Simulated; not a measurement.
# Ta36BN17 (charge −1): single-point calculation (part 2 of 2)

Continued. System: Ta36BN17 (defect cell, 54 atoms in the cell, total charge −1). Method: DFT PBE, scalar-relativistic, plane waves, PAW, spin-polarised; cutoff 420 eV, 3×3×1 k-mesh, Gaussian smearing of 0.05 eV, collinear spins. The structure derives from a Materials Project entry.

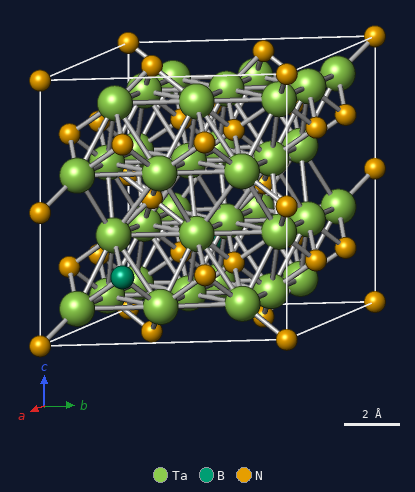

**Figure 1.** The structure as given in the input (ball-and-stick view of the cell of the calculation, seen slightly off an axis). An atom can appear more than once, as a periodic image.

### What the program printed, continued
```
--- Forces (eV/Å), atoms counted from 1 ---
  atom   1  Ta     0.01975807     0.04965499    -0.06390182
  atom   2  Ta     0.03118082     0.05263508    -0.04968040
  atom   3  Ta     0.02965258     0.02702748    -0.02546876
  atom   4  Ta     0.03364852     0.02645233    -0.02028844
  atom   5  Ta     0.02239086     0.02581512    -0.02562509
  atom   6  Ta     0.01232717     0.02580268    -0.03806644
  atom   7  Ta     0.03502545    -0.04078696    -0.07071442
  atom   8  Ta     0.03251499    -0.05434705    -0.05286096
  atom   9  Ta     0.00872277    -0.03242690    -0.02406230
  atom  10  Ta     0.00500752    -0.05036064    -0.02494403
  atom  11  Ta     0.01633152    -0.01544817    -0.02234707
  atom  12  Ta     0.02421325    -0.02376746    -0.03817840
  atom  13  Ta    -0.03367784     0.00637887    -0.02549300
  atom  14  Ta    -0.03006333     0.02645135    -0.02585706
  atom  15  Ta    -0.02101738     0.00285446    -0.02250362
  atom  16  Ta    -0.02240272    -0.00220445    -0.04285585
  atom  17  Ta    -0.04547918    -0.00535282    -0.05451887
  atom  18  Ta    -0.06759906    -0.00519426    -0.06101245
  atom  19  Ta    -0.01442250    -0.02077353     0.02113300
  atom  20  Ta    -0.01463648    -0.02228989     0.04336496
  atom  21  Ta    -0.01208226    -0.04022137     0.02335144
  atom  22  Ta    -0.00210833    -0.04084304     0.02719580
  atom  23  Ta    -0.03242092    -0.03535970     0.06114007
  atom  24  Ta    -0.03319870    -0.04838569     0.05381979
  atom  25  Ta    -0.02723244     0.04267248     0.06297534
  atom  26  Ta    -0.03515423     0.05590552     0.05899684
  atom  27  Ta    -0.01190086     0.01339815     0.02669102
  atom  28  Ta    -0.00991690     0.02974775     0.03944807
  atom  29  Ta    -0.03042161     0.02985879     0.02714223
  atom  30  Ta    -0.03814002     0.01994878     0.02014772
  atom  31  Ta     0.02252601    -0.00196190     0.02077047
  atom  32  Ta     0.02754861    -0.00851985     0.03416601
  atom  33  Ta     0.04128116     0.01174080     0.02664207
  atom  34  Ta     0.03940413     0.01499664     0.02109651
  atom  35  Ta     0.05107157    -0.00299709     0.05857107
  atom  36  Ta     0.05831721     0.00057965     0.05458970
  atom  37  B     -0.00386896     0.00498578    -0.00227710
  atom  38  N     -0.00053531     0.00021671     0.00187967
  atom  39  N     -0.00385089    -0.00126722    -0.00734886
  atom  40  N     -0.00205172    -0.00085352     0.00846690
  atom  41  N     -0.00258156    -0.00273021     0.00647454
  atom  42  N     -0.00264726     0.00095602    -0.00583880
  atom  43  N      0.01100447    -0.01260900     0.00453390
  atom  44  N      0.00657827    -0.00123537    -0.00089537
  atom  45  N     -0.01864816    -0.00403373     0.00361560
  atom  46  N     -0.00705133    -0.00261716    -0.00178970
  atom  47  N     -0.00442726     0.01078984    -0.00213746
  atom  48  N      0.00074686     0.00704086     0.00154829
  atom  49  N     -0.00078661    -0.00305711     0.00125541
  atom  50  N     -0.00263867    -0.00474889    -0.00111922
  atom  51  N      0.00009292     0.00136182    -0.00164834
  atom  52  N      0.00084817    -0.00409816     0.00012380
  atom  53  N      0.00041256     0.00124510     0.00184155
  atom  54  N      0.00035639    -0.00002519     0.00045191
  max |Σ_I F_I| component: 7.38e-7 eV/Å
--- Band table (eV; the first three rows and the last of 10) ---
  k-point 0 ↑: bands = ["-48.5894", "-48.5587", "-48.5531", "-48.5528", "-48.5464", "-48.5374", "-48.5371", "-48.5340", "-48.5320", "-48.5316", ... 126 levels left out ..., "-14.5680", "-14.5679", "-14.5670", "-14.5137", "-14.5137", "-14.4897", "-14.4895", "-14.4634", "2.0504", "2.9760", "3.0859", "3.0861", "3.0911", "3.1184", "3.1185", "3.1715", "3.1792", "3.1900", "3.1901", "3.2271", "3.2710", "3.2718", "3.4358", "3.4733", "3.9909", "10.9299", "11.2956", "11.3516", "11.3518",
      "11.4496", "11.4500", "11.4812", "11.5865", "11.5868", "11.8018", "11.8134", "12.1218", "12.1220", "12.2905", "12.3277", "12.3283", "12.3847", "12.6348", "12.7110", "12.7111", "12.8453", "12.8455", "12.9578", "12.9834", "12.9839", "13.0475", "13.0477", "13.1098", "13.1659", "13.1663", "13.1907", "13.2418", "13.2426", "13.2650", "13.2840", "13.3762", "13.3764", "13.4626", "13.5257", "13.5258", "13.5952", "13.7134", "13.7137", "13.8948",
      "13.8949", "13.9101", "14.1118", "14.2027", "14.2065", "14.2069", "14.2701", "14.3781", "14.3784", "15.5994", "15.5999", "15.6115", "15.8503", "15.8508", "15.8709", "15.8894", "15.9113", "15.9118", "16.0775", "16.0783", "16.5126", "16.5130", "16.6257", "16.6824", "16.7068", "16.7369", "16.7372", "16.8515", "16.9375", "17.0269", "17.0359", "17.0360", "17.1329", "17.1332", "17.1719", "17.1799", "17.2245", "17.2319", "17.2323", "17.2581",
      "17.2582", "17.4921", "17.6006", "17.6007", "17.6211", "17.6218", "17.9138", "17.9146", "17.9942", "18.0069", "18.0317", "18.0320", "18.0524", "18.1635", "18.1642", "18.2173", "18.2926", "18.2933", "18.4116", "18.4462", "18.4464", "18.6024", "18.6033", "18.6326", "18.9135", "19.0525", "19.3082", "19.3221", "19.3228", "19.4103", "19.4110", "19.4773", "19.6640", "19.7712", "19.7718", "20.4536", "20.4541", "20.5444", "20.5675", "20.5688",
      "20.6147", "20.6149", "20.6418", "20.6876", "20.6883", "20.7397", "20.7405", "20.7781", "21.0383", "21.0388", "21.2020", "21.2023", "21.2262", "21.3591", "21.4610", "21.4614", "21.5958", "21.5961", "21.7533", "21.7539", "21.7665", "21.7954", "21.9675", "21.9679", "22.0573", "22.0582", "22.3591", "22.3676", "22.3782", "22.3786", "22.5844", "22.5847", "22.5935", "22.6313", "22.6454", "22.6463", "22.6690", "22.6699", "22.7490", "22.7495",
      "22.7639", "22.7778", "22.7939", "22.7941", "22.8199", "22.8212", "22.8707", "22.8748", "22.8940", "22.8949", "22.9328"]
  k-point 1 ↑: bands = ["-48.5838", "-48.5675", "-48.5547", "-48.5531", "-48.5435", "-48.5401", "-48.5365", "-48.5341", "-48.5298", "-48.5293", ... 126 levels left out ..., "-14.5936", "-14.5690", "-14.5633", "-14.5327", "-14.5256", "-14.5006", "-14.4968", "-14.4650", "2.2309", "2.6829", "2.9216", "3.0243", "3.0884", "3.0899", "3.0929", "3.1215", "3.1274", "3.2375", "3.2783", "3.3041", "3.4036", "3.4198", "3.5048", "3.5476", "3.8660", "10.9696", "11.2724", "11.3720", "11.5555",
      "11.5728", "11.5974", "11.6500", "11.7247", "11.8124", "11.9011", "11.9624", "12.0560", "12.0696", "12.1126", "12.1908", "12.2317", "12.3316", "12.3626", "12.4277", "12.5170", "12.6342", "12.7200", "12.7464", "12.7844", "12.8447", "12.9678", "12.9972", "13.0749", "13.1308", "13.1750", "13.1945", "13.2406", "13.2660", "13.3837", "13.3884", "13.4083", "13.5042", "13.5858", "13.6462", "13.7083", "13.7275", "13.7714", "13.8547", "13.8636",
      "13.9189", "13.9923", "14.0931", "14.1538", "14.1647", "14.2111", "14.2507", "14.2917", "14.5496", "15.2982", "15.5087", "15.5948", "15.7601", "15.8297", "15.9111", "15.9563", "16.0488", "16.1481", "16.1675", "16.2535", "16.4481", "16.4515", "16.6187", "16.6753", "16.7139", "16.7529", "16.8194", "16.8687", "16.8924", "16.9494", "17.0128", "17.0479", "17.0776", "17.0966", "17.1584", "17.1657", "17.2899", "17.3151", "17.3254", "17.3869",
      "17.5071", "17.5516", "17.6153", "17.6654", "17.7190", "17.7832", "17.8192", "17.8891", "17.9003", "17.9213", "17.9638", "17.9745", "18.0134", "18.0252", "18.0836", "18.2287", "18.2826", "18.3363", "18.3609", "18.3889", "18.4509", "18.4968", "18.5969", "18.6473", "18.7268", "18.8039", "18.9169", "18.9708", "19.1049", "19.4844", "19.5822", "19.6562", "19.7302", "19.7925", "19.9072", "20.0908", "20.1296", "20.1766", "20.2171", "20.2862",
      "20.3202", "20.3607", "20.4724", "20.4848", "20.6326", "20.6854", "20.7703", "20.8502", "20.8971", "20.9358", "20.9781", "21.0021", "21.0072", "21.0534", "21.0929", "21.2746", "21.4983", "21.5304", "21.6976", "21.8357", "21.8758", "21.8811", "21.9241", "21.9714", "22.0256", "22.0927", "22.1165", "22.2488", "22.2728", "22.3546", "22.3806", "22.4423", "22.4800", "22.5142", "22.5179", "22.5486", "22.5804", "22.6283", "22.6972", "22.7154",
      "22.7351", "22.7585", "22.8622", "22.8725", "22.9574", "23.0344", "23.0653", "23.1232", "23.1949", "23.2163", "23.2678"]
  k-point 2 ↑: bands = ["-48.5838", "-48.5673", "-48.5547", "-48.5532", "-48.5434", "-48.5405", "-48.5367", "-48.5339", "-48.5297", "-48.5288", ... 126 levels left out ..., "-14.5937", "-14.5689", "-14.5633", "-14.5328", "-14.5255", "-14.5007", "-14.4968", "-14.4649", "2.2309", "2.6828", "2.9217", "3.0243", "3.0885", "3.0897", "3.0929", "3.1215", "3.1275", "3.2374", "3.2784", "3.3042", "3.4036", "3.4195", "3.5049", "3.5476", "3.8660", "10.9696", "11.2724", "11.3721", "11.5556",
      "11.5728", "11.5973", "11.6499", "11.7247", "11.8122", "11.9013", "11.9624", "12.0560", "12.0694", "12.1124", "12.1908", "12.2317", "12.3317", "12.3624", "12.4281", "12.5172", "12.6340", "12.7202", "12.7467", "12.7845", "12.8447", "12.9677", "12.9972", "13.0749", "13.1308", "13.1752", "13.1944", "13.2405", "13.2657", "13.3835", "13.3884", "13.4085", "13.5043", "13.5858", "13.6463", "13.7084", "13.7278", "13.7713", "13.8546", "13.8635",
      "13.9186", "13.9920", "14.0932", "14.1540", "14.1649", "14.2111", "14.2507", "14.2917", "14.5497", "15.2984", "15.5085", "15.5948", "15.7605", "15.8298", "15.9110", "15.9564", "16.0485", "16.1479", "16.1675", "16.2535", "16.4482", "16.4516", "16.6189", "16.6753", "16.7137", "16.7529", "16.8195", "16.8687", "16.8926", "16.9497", "17.0128", "17.0476", "17.0778", "17.0972", "17.1581", "17.1653", "17.2896", "17.3156", "17.3255", "17.3869",
      "17.5069", "17.5515", "17.6154", "17.6651", "17.7195", "17.7832", "17.8192", "17.8893", "17.9003", "17.9211", "17.9637", "17.9745", "18.0133", "18.0249", "18.0840", "18.2288", "18.2826", "18.3360", "18.3605", "18.3891", "18.4514", "18.4967", "18.5965", "18.6471", "18.7269", "18.8039", "18.9167", "18.9706", "19.1055", "19.4845", "19.5820", "19.6562", "19.7302", "19.7927", "19.9069", "20.0907", "20.1297", "20.1766", "20.2169", "20.2863",
      "20.3201", "20.3610", "20.4727", "20.4845", "20.6326", "20.6851", "20.7700", "20.8508", "20.8973", "20.9362", "20.9776", "21.0014", "21.0076", "21.0537", "21.0930", "21.2740", "21.4983", "21.5303", "21.6972", "21.8354", "21.8755", "21.8811", "21.9240", "21.9718", "22.0253", "22.0926", "22.1170", "22.2486", "22.2725", "22.3540", "22.3805", "22.4426", "22.4800", "22.5148", "22.5173", "22.5491", "22.5804", "22.6284", "22.6972", "22.7154",
      "22.7352", "22.7593", "22.8627", "22.8722", "22.9574", "23.0344", "23.0656", "23.1232", "23.1943", "23.2165", "23.2671"]
  k-point 4 ↓: bands = ["-48.5837", "-48.5676", "-48.5545", "-48.5531", "-48.5436", "-48.5403", "-48.5363", "-48.5341", "-48.5298", "-48.5292", ... 126 levels left out ..., "-14.5936", "-14.5690", "-14.5633", "-14.5328", "-14.5256", "-14.5007", "-14.4967", "-14.4650", "2.2309", "2.6830", "2.9213", "3.0243", "3.0884", "3.0899", "3.0929", "3.1215", "3.1273", "3.2377", "3.2782", "3.3041", "3.4036", "3.4198", "3.5051", "3.5475", "3.8660", "10.9696", "11.2721", "11.3721", "11.5556",
      "11.5728", "11.5973", "11.6501", "11.7249", "11.8124", "11.9012", "11.9625", "12.0557", "12.0697", "12.1122", "12.1908", "12.2317", "12.3318", "12.3626", "12.4278", "12.5171", "12.6343", "12.7200", "12.7463", "12.7846", "12.8446", "12.9677", "12.9973", "13.0748", "13.1309", "13.1749", "13.1945", "13.2406", "13.2658", "13.3837", "13.3885", "13.4086", "13.5043", "13.5858", "13.6459", "13.7080", "13.7275", "13.7713", "13.8546", "13.8637",
      "13.9188", "13.9924", "14.0933", "14.1537", "14.1650", "14.2110", "14.2508", "14.2917", "14.5496", "15.2983", "15.5084", "15.5948", "15.7601", "15.8299", "15.9113", "15.9563", "16.0484", "16.1480", "16.1675", "16.2535", "16.4479", "16.4516", "16.6187", "16.6755", "16.7137", "16.7531", "16.8196", "16.8685", "16.8924", "16.9494", "17.0126", "17.0478", "17.0778", "17.0969", "17.1583", "17.1651", "17.2902", "17.3154", "17.3253", "17.3873",
      "17.5072", "17.5516", "17.6151", "17.6648", "17.7190", "17.7831", "17.8197", "17.8894", "17.9006", "17.9211", "17.9640", "17.9747", "18.0136", "18.0253", "18.0840", "18.2287", "18.2833", "18.3357", "18.3603", "18.3889", "18.4508", "18.4963", "18.5966", "18.6468", "18.7266", "18.8039", "18.9169", "18.9708", "19.1055", "19.4837", "19.5814", "19.6567", "19.7302", "19.7924", "19.9073", "20.0901", "20.1301", "20.1769", "20.2172", "20.2867",
      "20.3211", "20.3610", "20.4725", "20.4836", "20.6333", "20.6855", "20.7695", "20.8509", "20.8971", "20.9361", "20.9781", "21.0017", "21.0072", "21.0534", "21.0933", "21.2743", "21.4990", "21.5298", "21.6969", "21.8357", "21.8754", "21.8814", "21.9239", "21.9716", "22.0250", "22.0925", "22.1161", "22.2495", "22.2731", "22.3544", "22.3805", "22.4423", "22.4806", "22.5145", "22.5173", "22.5494", "22.5807", "22.6281", "22.6974", "22.7143",
      "22.7352", "22.7587", "22.8622", "22.8723", "22.9572", "23.0337", "23.0656", "23.1231", "23.1952", "23.2164", "23.2680"]
--- Löwdin populations: 54 sites ---
  site symbol       q [e]    m [muB]
     0     Ta     12.5846     0.0000
     1     Ta     12.5970     0.0000
     2     Ta     12.5989     0.0000
     3     Ta     12.5967     0.0000
     4     Ta     12.5872    -0.0000
     5     Ta     12.5960    -0.0000
     6     Ta     12.5846     0.0000
     7     Ta     12.5969     0.0000
     8     Ta     12.5992     0.0000
     9     Ta     12.5966     0.0000
    10     Ta     12.5873     0.0000
    11     Ta     12.5958    -0.0000
    12     Ta     12.5991     0.0000
    13     Ta     12.5968     0.0000
    14     Ta     12.5875    -0.0000
    15     Ta     12.5958    -0.0000
    16     Ta     12.5844     0.0000
    17     Ta     12.5970     0.0000
    18     Ta     12.5872    -0.0000
    19     Ta     12.5960    -0.0000
    20     Ta     12.5990     0.0000
    21     Ta     12.5968     0.0000
    22     Ta     12.5845     0.0000
    23     Ta     12.5969     0.0000
    24     Ta     12.5845     0.0000
    25     Ta     12.5970     0.0000
    26     Ta     12.5876    -0.0000
    27     Ta     12.5958    -0.0000
    28     Ta     12.5991     0.0000
    29     Ta     12.5967     0.0000
    30     Ta     12.5871    -0.0000
    31     Ta     12.5958    -0.0000
    32     Ta     12.5992     0.0000
    33     Ta     12.5966     0.0000
    34     Ta     12.5845     0.0000
    35     Ta     12.5970     0.0000
    36      B      3.9573    -0.0000
    37      N      5.6559    -0.0000
    38      N      5.6554     0.0000
    39      N      5.6533     0.0000
    40      N      5.6553     0.0000
    41      N      5.6533     0.0000
    42      N      5.6463     0.0000
    43      N      5.6573    -0.0000
    44      N      5.6462     0.0000
    45      N      5.6573     0.0000
    46      N      5.6462     0.0000
    47      N      5.6572    -0.0000
    48      N      5.6068    -0.0000
    49      N      5.6068    -0.0000
    50      N      5.6068    -0.0000
    51      N      5.6068    -0.0000
    52      N      5.6068    -0.0000
    53      N      5.6068    -0.0000
  spilling = 0.006922 (of n_electrons = 557.000000)
--- Bader charges: 54 sites ---
  site symbol  charge [e]  shift [e]    m [muB]
     0     Ta      0.8934     0.0018     0.0000
     1     Ta      0.8463     0.0001     0.0000
     2     Ta      0.8804     0.0001     0.0000
     3     Ta      0.8793     0.0001     0.0000
     4     Ta      0.8722     0.0002     0.0000
     5     Ta      0.8778     0.0001     0.0000
     6     Ta      0.8934     0.0018     0.0000
     7     Ta      0.8466     0.0001     0.0000
     8     Ta      0.8801     0.0001     0.0000
     9     Ta      0.8787     0.0001     0.0000
    10     Ta      0.8725     0.0002     0.0000
    11     Ta      0.8779     0.0001     0.0000
    12     Ta      0.8799     0.0001     0.0000
    13     Ta      0.8787     0.0001     0.0000
    14     Ta      0.8723     0.0002     0.0000
    15     Ta      0.8775     0.0001     0.0000
    16     Ta      0.8940     0.0018     0.0000
    17     Ta      0.8457     0.0001     0.0000
    18     Ta      0.8728     0.0002     0.0000
    19     Ta      0.8774     0.0001     0.0000
    20     Ta      0.8804     0.0001     0.0000
    21     Ta      0.8787     0.0001     0.0000
    22     Ta      0.8936     0.0018     0.0000
    23     Ta      0.8461     0.0001     0.0000
    24     Ta      0.8934     0.0018     0.0000
    25     Ta      0.8462     0.0001     0.0000
    26     Ta      0.8720     0.0002     0.0000
    27     Ta      0.8777     0.0001     0.0000
    28     Ta      0.8799     0.0001     0.0000
    29     Ta      0.8793     0.0001     0.0000
    30     Ta      0.8730     0.0002     0.0000
    31     Ta      0.8777     0.0001     0.0000
    32     Ta      0.8796     0.0001     0.0000
    33     Ta      0.8792     0.0001     0.0000
    34     Ta      0.8938     0.0018     0.0000
    35     Ta      0.8466     0.0001     0.0000
    36      B     -1.7494     0.0101     0.0000
    37      N     -1.7984     0.0006     0.0000
    38      N     -1.7966     0.0006     0.0000
    39      N     -1.8001     0.0006     0.0000
    40      N     -1.7966     0.0006     0.0000
    41      N     -1.8000     0.0006     0.0000
    42      N     -1.7943     0.0005     0.0000
    43      N     -1.7957     0.0007     0.0000
    44      N     -1.7943     0.0005     0.0000
    45      N     -1.7956     0.0007     0.0000
    46      N     -1.7943     0.0005     0.0000
    47      N     -1.7956     0.0007     0.0000
    48      N     -1.8306     0.0005     0.0000
    49      N     -1.8306     0.0005     0.0000
    50      N     -1.8307     0.0005     0.0000
    51      N     -1.8305     0.0005     0.0000
    52      N     -1.8305     0.0005     0.0000
    53      N     -1.8307     0.0005     0.0000
  estimated error of the sums over rays = 7.6e-4 e
```

### Summary

```tsv
quantity	value
outcome	converged
electrons treated	557
free energy	−364273.0525 eV
Fermi energy	19.776 eV
gap on the k-point mesh	none (metallic)
net moment of the cell	0.00 μB
integrated absolute moment	0.00 μB
largest force (length of the vector)	0.091 eV/Å
hardware	8 threads of Arm Neoverse V2, 24 GiB of memory available, shared host
wall time	3.8 min (CPU time 29 min)
peak memory	8.5 GiB
```

### Remarks

The program warns: starting moments were lost or changed. The cell is charged and computed with a neutralising background, so its energy and pressure depend on the cell and aren't those of a real crystal. Spin–orbit coupling is left out, which matters for Ta. The k-point mesh may be coarse for a cell of this size, so the results may not be converged.
